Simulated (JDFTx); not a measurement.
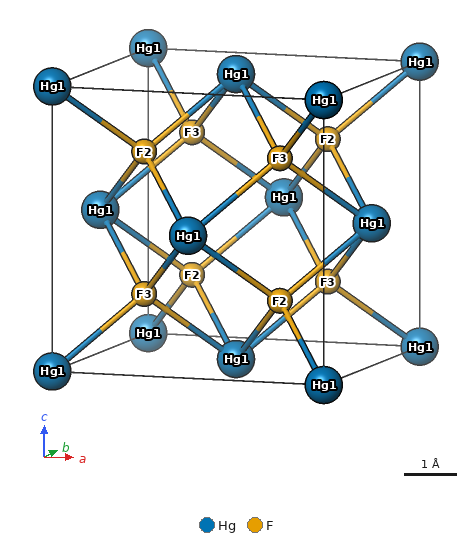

The starting structure (ball-and-stick view of the cell 4 times as large as that of the calculation, set on its symmetry axes, seen slightly off an axis; atoms are numbered from 1 in the order of the input). An atom can appear more than once, as a periodic image.

Geometry relaxation, with input and output: HgF$_{2}$ (part 1 of 2)

The run: geometry relaxation of HgF$_{2}$ (3 atoms in the cell). Method and program: Kohn-Sham DFT of a periodic cell, LDA, PseudoDojo-SR-LDA-0.4.1-standard, no spin polarisation (JDFTx 1.7.0 (patched build)).

The structure derives from an entry of the Crystallography Open Database.

### Log
```
*************** JDFTx 1.7.0 (patched build) ***************

Input parsed successfully to the following command list (including defaults):
[... the input with its defaults ...]

---------- Setting up symmetries ----------

Found 48 point-group symmetries of the bravais lattice
Found 48 space-group symmetries with basis
Applied RMS atom displacement 0 bohrs to make symmetries exact.

---------- Initializing the Grid ----------
R =
[            0      5.23454      5.23454  ]
[      5.23454            0      5.23454  ]
[      5.23454      5.23454            0  ]
unit cell volume = 286.857
G =
[  -0.600166   0.600166   0.600166  ]
[   0.600166  -0.600166   0.600166  ]
[   0.600166   0.600166  -0.600166  ]
Minimum fftbox size, Smin = [  64  64  64  ]
Chosen fftbox size, S = [  64  64  64  ]

---------- Initializing tighter grid for wavefunction operations ----------
R =
[            0      5.23454      5.23454  ]
[      5.23454            0      5.23454  ]
[      5.23454      5.23454            0  ]
unit cell volume = 286.857
G =
[  -0.600166   0.600166   0.600166  ]
[   0.600166  -0.600166   0.600166  ]
[   0.600166   0.600166  -0.600166  ]
Minimum fftbox size, Smin = [  44  44  44  ]
Chosen fftbox size, S = [  48  48  48  ]

---------- Exchange Correlation functional ----------
Initalized Slater LDA exchange.
Initalized Perdew-Wang LDA correlation.

---------- Setting up pseudopotentials ----------
Width of ionic core gaussian charges (only for fluid interactions / plotting) set to 0

Reading pseudopotential file 'pseudo/Hg.upf':
  'Hg' pseudopotential, 'SLA  PW   NOGX NOGC' functional
  Generated using ONCVPSP code by D. R. Hamann
  20 valence electrons, 4 orbitals, 7 projectors, 1001 radial grid points, with lMax = 3
    5S    l: 0   occupation:  2.0   eigenvalue: -4.356959
    5P    l: 1   occupation:  6.0   eigenvalue: -2.453404
    5D    l: 2   occupation: 10.0   eigenvalue: -0.370031
    6S    l: 0   occupation:  2.0   eigenvalue: -0.261959
  Core radius for overlap checks: 1.57 bohrs.

Reading pseudopotential file 'pseudo/F.upf':
  'F' pseudopotential, 'SLA  PW   NOGX NOGC' functional
  Generated using ONCVPSP code by D. R. Hamann
  7 valence electrons, 2 orbitals, 5 projectors, 824 radial grid points, with lMax = 2
    2S    l: 0   occupation:  2.0   eigenvalue: -1.089583
    2P    l: 1   occupation:  5.0   eigenvalue: -0.415093
  Core radius for overlap checks: 1.56 bohrs.

Initialized 2 species with 3 total atoms.

Folded 1 k-points by 8x8x8 to 512 k-points.

---------- Setting up k-points, bands, fillings ----------
Reduced to 29 k-points under symmetry.
Computing the number of bands and number of electrons
Calculating initial fillings.
nElectrons:  34.000000   nBands: 24   nStates: 29

----- Setting up reduced wavefunction bases (one per k-point) -----
average nbasis = 3731.068 , ideal nbasis = 3729.356

---------- Setting up ewald sum ----------
Optimum gaussian width for ewald sums = 2.222085 bohr.
Real space sum over 1331 unit cells with max indices [  5  5  5  ]
Reciprocal space sum over 3375 terms with max indices [  7  7  7  ]

---------- Allocating electronic variables ----------
Initializing wave functions:  linear combination of atomic orbitals
Note: number of bands (24) exceeds available atomic orbitals (18)
Hg pseudo-atom occupations:   s ( 2 2 )  p ( 6 )  d ( 10 )
F pseudo-atom occupations:   s ( 2 )  p ( 5 )
	FillingsUpdate:  mu: +0.403687291  nElectrons: 34.000000
LCAOMinimize: Iter:   0  F: -204.2919684380302954  |grad|_K:  5.148e-03  alpha:  1.000e+00
	FillingsUpdate:  mu: +0.294707173  nElectrons: 34.000000
LCAOMinimize: Iter:   1  F: -204.4001074095567674  |grad|_K:  1.070e-03  alpha:  3.601e-01  linmin: -3.237e-01  cgtest:  8.542e-01
LCAOMinimize: Encountered beta<0, resetting CG.
[... 7 lines of inner loops ...]
LCAOMinimize: Iter:   5  F: -204.4040647642016779  |grad|_K:  8.360e-08  alpha:  7.964e-01  linmin:  5.908e-04  cgtest:  4.209e-02
	FillingsUpdate:  mu: +0.274149112  nElectrons: 34.000000
LCAOMinimize: Iter:   6  F: -204.4040647642363808  |grad|_K:  3.695e-08  alpha:  6.044e-01  linmin: -1.367e-02  cgtest:  2.305e-02
LCAOMinimize: Converged (|Delta F|<1.000000e-06 for 2 iters).

--------- Lattice Minimization ---------

-------- Electronic minimization -----------
Will mix electronic density at each iteration.
	FillingsUpdate:  mu: +0.274149112  nElectrons: 34.000000
	FillingsUpdate:  mu: +0.269027135  nElectrons: 34.000000
SCF: Cycle:  0   F: -204.440001959128296   dF: -3.594e-02   |Residual|: 1.680e-01   |deigs|: 7.504e-02
	FillingsUpdate:  mu: +0.254115171  nElectrons: 34.000000
SCF: Cycle:  1   F: -204.464107523771958   dF: -2.411e-02   |Residual|: 3.373e-02   |deigs|: 2.057e-02
	FillingsUpdate:  mu: +0.256436494  nElectrons: 34.000000
SCF: Cycle:  2   F: -204.465293089277850   dF: -1.186e-03   |Residual|: 6.639e-03   |deigs|: 3.846e-03
	FillingsUpdate:  mu: +0.257310864  nElectrons: 34.000000
SCF: Cycle:  3   F: -204.465293826729805   dF: -7.375e-07   |Residual|: 2.935e-03   |deigs|: 8.778e-04
	FillingsUpdate:  mu: +0.257311717  nElectrons: 34.000000
SCF: Cycle:  4   F: -204.465300608290448   dF: -6.782e-06   |Residual|: 5.672e-04   |deigs|: 3.776e-04
	FillingsUpdate:  mu: +0.257452750  nElectrons: 34.000000
SCF: Cycle:  5   F: -204.465300817845048   dF: -2.096e-07   |Residual|: 2.048e-04   |deigs|: 1.554e-04
	FillingsUpdate:  mu: +0.257466675  nElectrons: 34.000000
SCF: Cycle:  6   F: -204.465300838590991   dF: -2.075e-08   |Residual|: 4.624e-05   |deigs|: 3.050e-05
	FillingsUpdate:  mu: +0.257475623  nElectrons: 34.000000
SCF: Cycle:  7   F: -204.465300842705574   dF: -4.115e-09   |Residual|: 1.639e-05   |deigs|: 1.631e-05
	FillingsUpdate:  mu: +0.257477779  nElectrons: 34.000000
SCF: Cycle:  8   F: -204.465300843650738   dF: -9.452e-10   |Residual|: 9.824e-06   |deigs|: 1.242e-05
	FillingsUpdate:  mu: +0.257477368  nElectrons: 34.000000
SCF: Cycle:  9   F: -204.465300844094827   dF: -4.441e-10   |Residual|: 2.809e-06   |deigs|: 1.202e-05
SCF: Converged (|Delta E|<1.000000e-09 for 2 iters).

Setting wave functions to eigenvectors of Hamiltonian
# Lattice vectors:
R =
[            0      5.23454      5.23454  ]
[      5.23454            0      5.23454  ]
[      5.23454      5.23454            0  ]
unit cell volume = 286.857

# Strain tensor in Cartesian coordinates:
[            0            0            0  ]
[            0            0            0  ]
[            0            0            0  ]

# Stress tensor in Cartesian coordinates [Eh/a0^3]:
[  0.000181382            0            0  ]
[            0  0.000181382            0  ]
[            0            0  0.000181382  ]

# Ionic positions in lattice coordinates:
ion Hg   0.000000000000000   0.000000000000000   0.000000000000000 1
ion F   0.750000000000000   0.750000000000000   0.750000000000000 1
ion F   0.250000000000000   0.250000000000000   0.250000000000000 1

# Forces in Cartesian coordinates:
force Hg  -0.000000000000000  -0.000000000000000   0.000000000000000 1
force F   0.000000000000000  -0.000000000000000   0.000000000000000 1
force F   0.000000000000000  -0.000000000000000   0.000000000000000 1

# Energy components:
   Eewald =     -135.5963722874747646
       EH =       56.1999005595323737
     Eloc =     -178.7065712908056412
      Enl =        0.4001655637170866
      Exc =      -38.2084282789995129
 Exc_core =       11.3909326795098789
       KE =       80.0550729884001839
-------------------------------------
     Etot =     -204.4653000661203919
       TS =        0.0000007779744333
-------------------------------------
        F =     -204.4653008440948270

LatticeMinimize: Iter:   0  F: -204.465300844094827  |grad|_K:  1.366e-02

#--- Lowdin population analysis ---
# oxidation-state Hg +1.405
# oxidation-state F -0.632 -0.632

-------- Electronic minimization -----------
Will mix electronic density at each iteration.
	FillingsUpdate:  mu: +0.257477368  nElectrons: 34.000000
	FillingsUpdate:  mu: +0.259866199  nElectrons: 34.000000
SCF: Cycle:  0   F: -204.465473186587047   dF: +5.363e-06   |Residual|: 2.622e-03   |deigs|: 1.117e-05
	FillingsUpdate:  mu: +0.259974847  nElectrons: 34.000000
SCF: Cycle:  1   F: -204.465481250462716   dF: -8.064e-06   |Residual|: 5.655e-04   |deigs|: 4.045e-04
	FillingsUpdate:  mu: +0.259922715  nElectrons: 34.000000
SCF: Cycle:  2   F: -204.465481551792010   dF: -3.013e-07   |Residual|: 1.497e-04   |deigs|: 6.343e-05
	FillingsUpdate:  mu: +0.259909425  nElectrons: 34.000000
SCF: Cycle:  3   F: -204.465481570132340   dF: -1.834e-08   |Residual|: 5.941e-05   |deigs|: 1.596e-05
	FillingsUpdate:  mu: +0.259906542  nElectrons: 34.000000
SCF: Cycle:  4   F: -204.465481572263172   dF: -2.131e-09   |Residual|: 1.445e-05   |deigs|: 7.770e-06
	FillingsUpdate:  mu: +0.259904680  nElectrons: 34.000000
SCF: Cycle:  5   F: -204.465481572764787   dF: -5.016e-10   |Residual|: 4.418e-06   |deigs|: 7.486e-06
	FillingsUpdate:  mu: +0.259904542  nElectrons: 34.000000
SCF: Cycle:  6   F: -204.465481572851900   dF: -8.711e-11   |Residual|: 2.323e-06   |deigs|: 7.976e-06
SCF: Converged (|Delta E|<1.000000e-09 for 2 iters).

Setting wave functions to eigenvectors of Hamiltonian
LatticeMinimize: 	Wolfe criterion not satisfied: alpha: 1  (E-E0)/|gdotd0|: -0.967899  gdotd/gdotd0: 0.934627 (taking cubic step)

-------- Electronic minimization -----------
Will mix electronic density at each iteration.
	FillingsUpdate:  mu: +0.259904542  nElectrons: 34.000000
	FillingsUpdate:  mu: +0.264731302  nElectrons: 34.000000
SCF: Cycle:  0   F: -204.465771915138021   dF: +2.167e-05   |Residual|: 5.287e-03   |deigs|: 1.299e-05
	FillingsUpdate:  mu: +0.264937761  nElectrons: 34.000000
SCF: Cycle:  1   F: -204.465804393729343   dF: -3.248e-05   |Residual|: 1.202e-03   |deigs|: 8.134e-04
	FillingsUpdate:  mu: +0.264834438  nElectrons: 34.000000
SCF: Cycle:  2   F: -204.465805679957924   dF: -1.286e-06   |Residual|: 2.877e-04   |deigs|: 1.247e-04
	FillingsUpdate:  mu: +0.264806211  nElectrons: 34.000000
SCF: Cycle:  3   F: -204.465805743895828   dF: -6.394e-08   |Residual|: 1.130e-04   |deigs|: 3.216e-05
	FillingsUpdate:  mu: +0.264803161  nElectrons: 34.000000
SCF: Cycle:  4   F: -204.465805750323739   dF: -6.428e-09   |Residual|: 3.659e-05   |deigs|: 7.397e-06
	FillingsUpdate:  mu: +0.264798647  nElectrons: 34.000000
SCF: Cycle:  5   F: -204.465805751900575   dF: -1.577e-09   |Residual|: 9.758e-06   |deigs|: 6.490e-06
	FillingsUpdate:  mu: +0.264797750  nElectrons: 34.000000
SCF: Cycle:  6   F: -204.465805752140682   dF: -2.401e-10   |Residual|: 7.008e-06   |deigs|: 5.221e-06
	FillingsUpdate:  mu: +0.264798387  nElectrons: 34.000000
SCF: Cycle:  7   F: -204.465805752207530   dF: -6.685e-11   |Residual|: 2.377e-06   |deigs|: 5.192e-06
SCF: Converged (|Delta E|<1.000000e-09 for 2 iters).

Setting wave functions to eigenvectors of Hamiltonian
# Lattice vectors:
R =
[            0      5.21577      5.21577  ]
[      5.21577            0      5.21577  ]
[      5.21577      5.21577            0  ]
unit cell volume = 283.782

# Strain tensor in Cartesian coordinates:
[  -0.00358584            0            0  ]
[            0  -0.00358584            0  ]
[            0            0  -0.00358584  ]

# Stress tensor in Cartesian coordinates [Eh/a0^3]:
[  0.000146644            0            0  ]
[            0  0.000146644            0  ]
[            0            0  0.000146644  ]

# Ionic positions in lattice coordinates:
ion Hg  -0.000000000000000  -0.000000000000000  -0.000000000000000 1
ion F   0.750000000000000   0.750000000000000   0.750000000000000 1
ion F   0.250000000000000   0.250000000000000   0.250000000000000 1

# Forces in Cartesian coordinates:
force Hg  -0.000000000000000   0.000000000000000  -0.000000000000000 1
force F   0.000000000000000  -0.000000000000000   0.000000000000000 1
force F   0.000000000000000  -0.000000000000000  -0.000000000000000 1

# Energy components:
   Eewald =     -136.0843489775048170
       EH =       55.9144354613697701
     Eloc =     -177.9469009075237409
      Enl =        0.3972598229948969
      Exc =      -38.2170407904384106
 Exc_core =       11.3909326824023882
       KE =       80.0798576897520604
-------------------------------------
     Etot =     -204.4658050189478615
       TS =        0.0000007332596756
-------------------------------------
        F =     -204.4658057522075296

LatticeMinimize: Iter:   1  F: -204.465805752207530  |grad|_K:  1.093e-02  alpha:  3.000e+00  linmin: -1.000e+00

#--- Lowdin population analysis ---
# oxidation-state Hg +1.407
# oxidation-state F -0.633 -0.633

-------- Electronic minimization -----------
Will mix electronic density at each iteration.
	FillingsUpdate:  mu: +0.264798387  nElectrons: 34.000000
	FillingsUpdate:  mu: +0.294495622  nElectrons: 34.000000
SCF: Cycle:  0   F: -204.465501276010912   dF: +7.070e-04   |Residual|: 3.142e-02   |deigs|: 2.212e-04
	FillingsUpdate:  mu: +0.295352518  nElectrons: 34.000000
SCF: Cycle:  1   F: -204.466607035738235   dF: -1.106e-03   |Residual|: 7.635e-03   |deigs|: 4.716e-03
	FillingsUpdate:  mu: +0.294805110  nElectrons: 34.000000
SCF: Cycle:  2   F: -204.466643609772632   dF: -3.657e-05   |Residual|: 1.423e-03   |deigs|: 6.845e-04
	FillingsUpdate:  mu: +0.294644864  nElectrons: 34.000000
SCF: Cycle:  3   F: -204.466644592340799   dF: -9.826e-07   |Residual|: 5.245e-04   |deigs|: 2.000e-04
	FillingsUpdate:  mu: +0.294608489  nElectrons: 34.000000
SCF: Cycle:  4   F: -204.466644709545278   dF: -1.172e-07   |Residual|: 1.455e-04   |deigs|: 5.176e-05
	FillingsUpdate:  mu: +0.294590899  nElectrons: 34.000000
SCF: Cycle:  5   F: -204.466644727219659   dF: -1.767e-08   |Residual|: 6.470e-05   |deigs|: 1.688e-05
	FillingsUpdate:  mu: +0.294593237  nElectrons: 34.000000
SCF: Cycle:  6   F: -204.466644730295656   dF: -3.076e-09   |Residual|: 9.313e-06   |deigs|: 5.101e-06
	FillingsUpdate:  mu: +0.294591556  nElectrons: 34.000000
SCF: Cycle:  7   F: -204.466644730832854   dF: -5.372e-10   |Residual|: 4.897e-06   |deigs|: 3.290e-06
	FillingsUpdate:  mu: +0.294591478  nElectrons: 34.000000
SCF: Cycle:  8   F: -204.466644730960297   dF: -1.274e-10   |Residual|: 6.884e-07   |deigs|: 2.686e-06
SCF: Converged (|Delta E|<1.000000e-09 for 2 iters).

Setting wave functions to eigenvectors of Hamiltonian
# Lattice vectors:
R =
[            0      5.14267      5.14267  ]
[      5.14267            0      5.14267  ]
[      5.14267      5.14267            0  ]
unit cell volume = 272.016

# Strain tensor in Cartesian coordinates:
[   -0.0175516            0            0  ]
[            0   -0.0175516            0  ]
[            0            0   -0.0175516  ]

# Stress tensor in Cartesian coordinates [Eh/a0^3]:
[  -1.0648e-05            0            0  ]
[            0  -1.0648e-05            0  ]
[            0            0  -1.0648e-05  ]

# Ionic positions in lattice coordinates:
ion Hg   0.000000000000000  -0.000000000000000   0.000000000000000 1
ion F   0.750000000000000   0.750000000000000   0.750000000000000 1
ion F   0.250000000000000   0.250000000000000   0.250000000000000 1

# Forces in Cartesian coordinates:
force Hg  -0.000000000000000  -0.000000000000000   0.000000000000000 1
force F  -0.000000000000000   0.000000000000000  -0.000000000000000 1
force F  -0.000000000000000   0.000000000000000  -0.000000000000000 1
```

The command was `jdftx -c 2 -i HgF2.in -o HgF2.out`.
